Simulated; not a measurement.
## Electronic structure of Ga2O3 in real space

```xyz
30
Lattice="4.9845 0.0000 0.0000 -2.4923 4.3167 0.0000 0.0000 0.0000 13.1731" Properties=species:S:1:pos:R:3 pbc="T T T"
Ga    0.0000    2.8778    0.3013
Ga    0.0000    0.0000    4.6923
Ga    2.4923    1.4389    9.0834
Ga    0.0000    0.0000    1.8943
Ga    2.4923    1.4389    6.2853
Ga    0.0000    2.8778   10.6763
Ga    0.0000    2.8778    4.0897
Ga    0.0000    0.0000    8.4808
Ga    2.4923    1.4389   12.8718
Ga    2.4923    1.4389    2.4968
Ga    0.0000    2.8778    6.8878
Ga    0.0000    0.0000   11.2788
O    -1.7363    3.0073    3.2933
O     3.2483    0.1295    7.6843
O     0.7560    1.5684   12.0754
O     3.4726    0.0000    3.2933
O     0.9803    1.4389    7.6843
O    -1.5120    2.8778   12.0754
O     0.7560    1.3094    3.2933
O     3.2483    2.7483    7.6843
O     0.7560    4.1872   12.0754
O     1.7363    2.7483    1.0977
O    -0.7560    4.1872    5.4888
O    -0.7560    1.3094    9.8798
O     1.7363    0.1295    1.0977
O    -0.7560    1.5684    5.4888
O     1.7363    3.0073    9.8798
O     4.0042    1.4389    1.0977
O     1.5119    2.8778    5.4888
O     1.5120    0.0000    9.8798
```

Space group R-3c; a cell that goes back to a database of computed crystals (as listed there, or changed since), not necessarily the ambient phase; started from the database structure prototype, which need not be the ambient phase; changed on purpose from its base cell (uniaxial z strain -2.0%); computed pressure about 5 GPa in this cell.

Theory: DFT, r2SCAN, plane waves, PAW.

The density is the valence pseudo-density of a PAW calculation; it isn't the true density close to the nuclei.

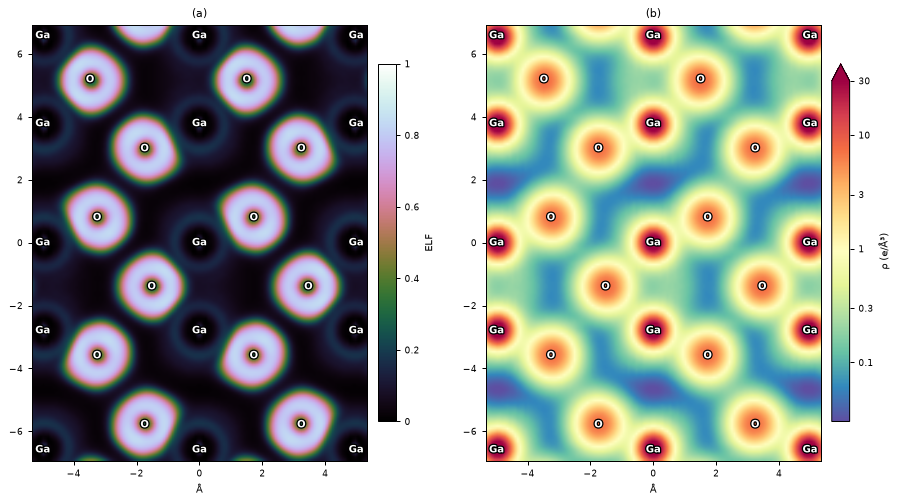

Figure 1. (a) ELF; (b) valence pseudo-density on the (100) plane of the conventional cell.

> Interpret the plot.

- Atoms in the plane: Ga and O.
- Ga–O (1.91 Å): ρ is about 0.71 e/Å³ halfway; the ELF peaks at about 0.85 in the valence shell of O, 0.6 Å from its nucleus, and is about 0.35 at the midpoint.
- Ga–O (2.06 Å): ρ at the midpoint is about 0.51 e/Å³; the ELF peaks at about 0.85 in the valence shell of O, 0.6 Å from its nucleus, and is about 0.30 at the midpoint (no shared electron pair shows on this line).
- Between the atoms the lowest density in this plane is 0.03 e/Å³.

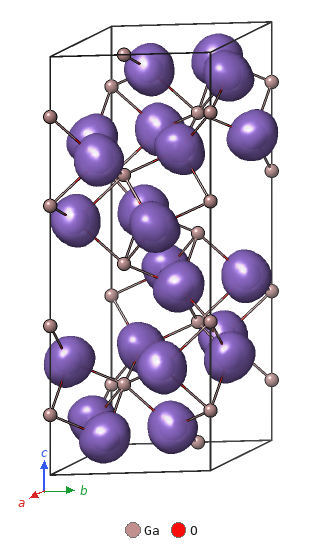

Figure 2. Isosurface of the ELF at 0.75 (purple), seen slightly off an axis. Core shells and regions of very low density are left out. Sticks mark near contacts.

> Identify the bonds, lone pairs and shells in this picture.

The ELF exceeds this value in 18 regions wrapped around O (the valence shell of each), counted in one cell of 30 atoms. Any copies at cell faces, edges or corners count once.

> Metal or insulator at this level of theory?

It is gapped, with a Kohn–Sham gap of 3.7 eV on the k-point mesh (the band edges may lie off the mesh, which would make the gap smaller).

Cost: the r2SCAN single point behind this (10 atoms in its input) needed 9.3 s of wall time on 2 threads of AMD EPYC 7R13 (Zen 3), with a peak memory of 0.87 GiB. Command: `dft run input.yaml --threads 2 --pin off --max-ram 18432MiB --backend cpu --events-out ev --progress --plain --runs-dir out`. The host was shared, so the time is rough. The program was a development build.
